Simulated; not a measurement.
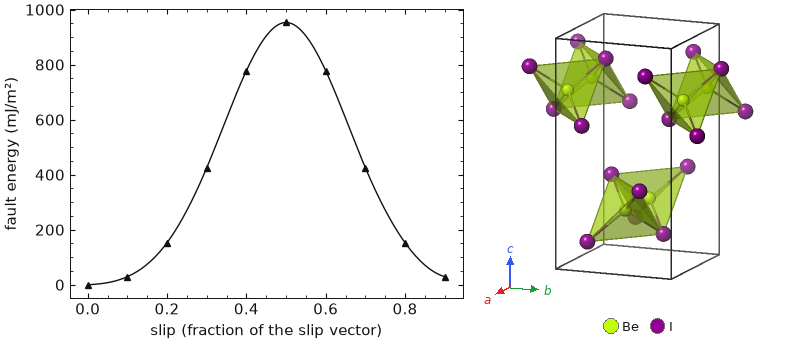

Plotted: fault energy against slip for BeI₂, space group Ibam (No. 72). The cell is drawn beside the plot.

Starting cell:
```yaml
crystal:
  lattice:
    - [0.00000, 0.00000, -5.96142]
    - [-5.95787, 0.00000, 0.00000]
    - [0.00000, 11.23076, 0.00000]
  atoms:
    - { symbol: Be, position: [0.25000, 0.50000, 0.25000] }
    - { symbol: Be, position: [0.75000, 0.00000, 0.75000] }
    - { symbol: Be, position: [0.75000, 0.50000, 0.25000] }
    - { symbol: Be, position: [0.25000, 0.00000, 0.75000] }
    - { symbol: I, position: [0.50000, 0.27469, 0.36929] }
    - { symbol: I, position: [0.00000, 0.77469, 0.86929] }
    - { symbol: I, position: [0.00000, 0.22531, 0.63071] }
    - { symbol: I, position: [0.50000, 0.72531, 0.13071] }
    - { symbol: I, position: [0.00000, 0.27469, 0.13071] }
    - { symbol: I, position: [0.50000, 0.77469, 0.63071] }
    - { symbol: I, position: [0.50000, 0.22531, 0.86929] }
    - { symbol: I, position: [0.00000, 0.72531, 0.36929] }
```

Calculation: rigid slide of a crystal across a plane by tilting cell vector c, one fault a cell, unrelaxed, by plane-wave density functional theory with PAW datasets, free energies less that of the undisturbed cell; scalar-relativistic. Level: PBE with D3(BJ), no spin polarisation.

- wave cutoff: 420 eV
- k mesh: 4×4×2
- occupations: Gaussian
- smearing width: 0.05 eV
- k shift: (0, 0, 0) (mesh steps)
- start: relaxed
- height of the cut: 0 (fraction of cell vector c)
- slip vector: (1, 0) (multiples of cell vectors a and b)

The points at slip 0.6, 0.7, 0.8 and 0.9 follow from computed ones by symmetry.

From this curve and the settings, what does the calculation give for the shear traction and gap on the k mesh at the same points?

The shear traction goes from 0.00 GPa at slip 0.0 to −1.10 GPa at 0.9, not monotonically, with a high of 5.74 GPa at 0.3 and a low of −5.74 GPa at 0.7. The gap on the k mesh stays open and runs from 3.801 eV at slip 0.0 to 3.772 eV at 0.9, with its least value, 2.939 eV, at 0.5.

```
slip (fraction of the slip vector)  shear traction (GPa)  gap on the k mesh (eV)
                               0.0                  0.00                   3.801
                               0.1                  1.10                   3.772
                               0.2                  3.24                   3.632
                               0.3                  5.74                   3.385
                               0.4                  5.29                   3.081
                               0.5                  0.00                   2.939
                               0.6                 -5.29                   3.081
                               0.7                 -5.74                   3.385
                               0.8                 -3.24                   3.632
                               0.9                 -1.10                   3.772
```

Time and hardware: 6 of the runs behind this (PBE+D3(BJ) single point; inputs of 12 atoms) needed 10 to 15 s of wall time each (median 11 s), on 2 threads of Intel Xeon at 2.6 GHz (Ice Lake). Launch command: `dft run input.yaml --threads 2 --pin off --max-ram 5120MiB --backend cpu --events-out ev --progress --plain --runs-dir out`. The hosts were shared with other jobs. The program was a development build.
